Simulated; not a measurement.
A periodic structure is given below.

```yaml
crystal:
  lattice:
    - [4.15923, 0.00000, 0.00000]
    - [0.00000, 4.15923, 0.00000]
    - [0.00000, 0.00000, 4.15923]
  atoms:
    - { symbol: Rb, position: [0.00000, 0.00000, 0.00000] }
    - { symbol: Cl, position: [0.50000, 0.50000, 0.50000] }
```

### Describe what this structure looks like.

The formula is RbCl. The lattice is primitive cubic and the space group Pm-3m (No. 221). Its structure type: caesium chloride (CsCl, B2) type. Atoms per cell: 2 (1 Rb, 1 Cl). About every Rb there are eight Cl in a cubic arrangement at 3.60 Å. Each Cl has eight Rb in a cubic arrangement at 3.60 Å. The bonds build a three-dimensional framework.

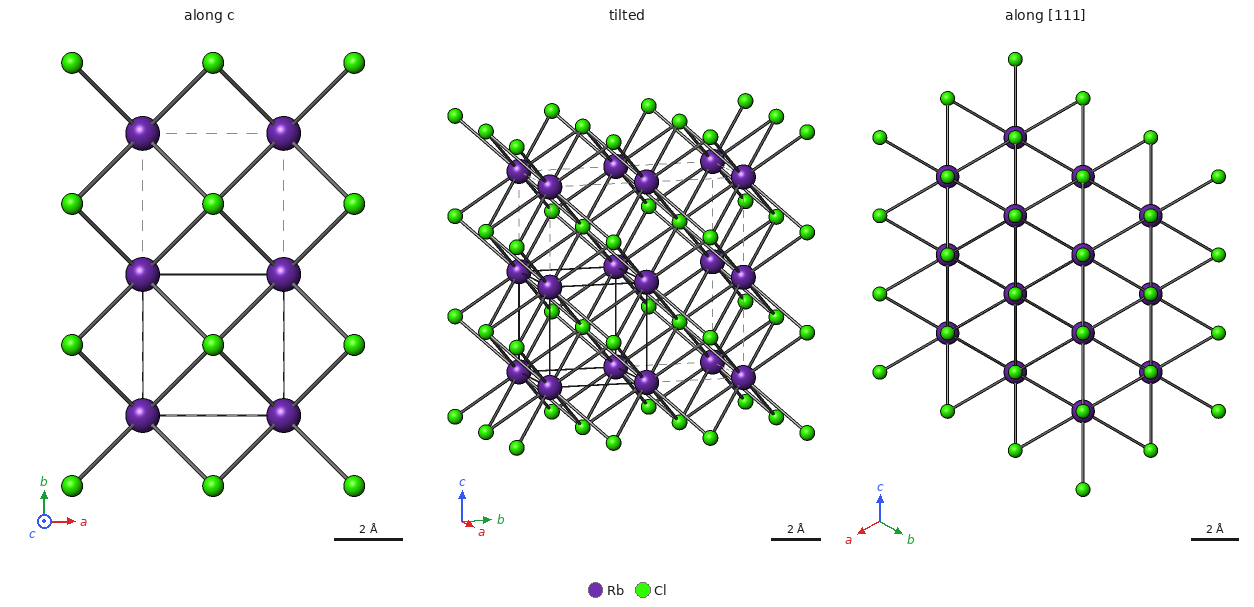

Figure: ball-and-stick view along the c axis, slightly off an axis and along [111]. The drawing covers 1×2×2 cells, and the solid lines enclose one conventional unit cell. Some neighbours outside the box are added. Colours: rubidium purple, chlorine green.

Provenance: a structure listed in the Materials Project. Earlier steps of the study may have refined or changed the cell and positions. It was run through an electronic-structure code as a DFT input.

Run time: the PBE single point behind this (2 atoms in its input) took 6.7 s (wall time) on one thread (processor not recorded). Command: `dft run input.yaml --threads 1 --pin off --max-ram 1331MiB --backend cpu --events-out ev --progress --plain --runs-dir out`. The program was a development build.
